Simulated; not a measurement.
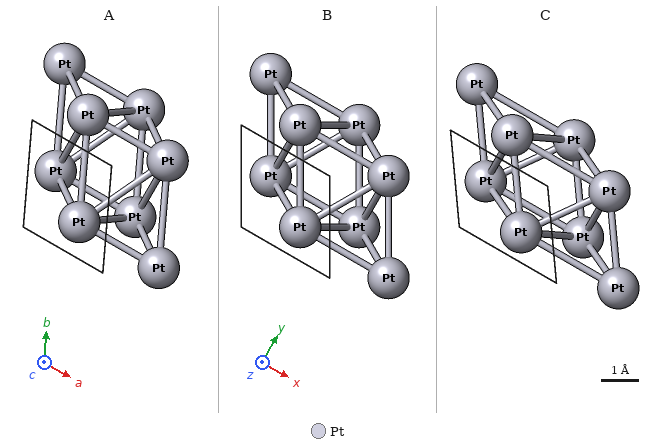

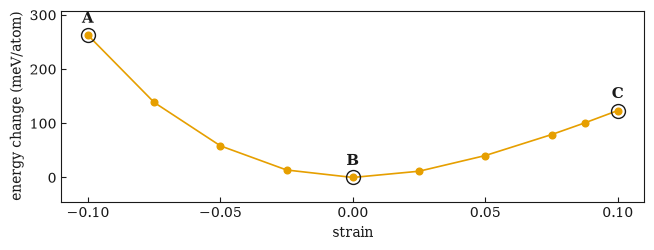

Energy scan for crystalline Pt (P6_3/mmc), in which the cell is strained along x and oppositely along y, with the atoms kept at their fractional coordinates. x, y and z are the Cartesian axes of the input. The lettered frames are marked on the plot. The picture is a ball-and-stick view of the cell of the calculation, repeated 2 × 2 × 1 with one cell outlined, seen along the c axis.

The calculation used an electronic-structure code, DFT r2SCAN, scalar-relativistic, plane waves, PAW. (plane-wave cutoff 500 eV; k-point mesh 18 × 18 × 10; occupations gaussian; smearing width 0.15 eV; no spin polarisation). Energies (free energies at the smearing named) are counted from the cell as listed in its source, which wasn't relaxed.

### Read off the main features of the energy profile.

Of the computed points the lowest is at the strain 0.00, 0.0 meV/atom. The end points stand at 262.6 meV/atom (−0.10) and 123.5 meV/atom (0.10). The unrelaxed reference is under a pressure of −6.4 GPa. The distortion takes the space group from P6_3/mmc to Cmcm. At the strain −0.10 the cell of the drawing goes a 2.761 → 2.485 Å, b 2.761 → 2.909 Å, γ 120.0° → 115.3°.

Time and hardware: 10 of the runs behind this (r2SCAN single point; inputs of 2 atoms) needed 29 to 87 s of wall time each (median 65 s), on one thread of Intel Xeon at 2.5 GHz (Skylake/Cascade Lake). Launch command: `dft run input.yaml --threads 1 --pin off --max-ram 2560MiB --backend cpu --events-out ev --progress --plain --runs-dir out`. The hosts were shared, and the program was a development build.
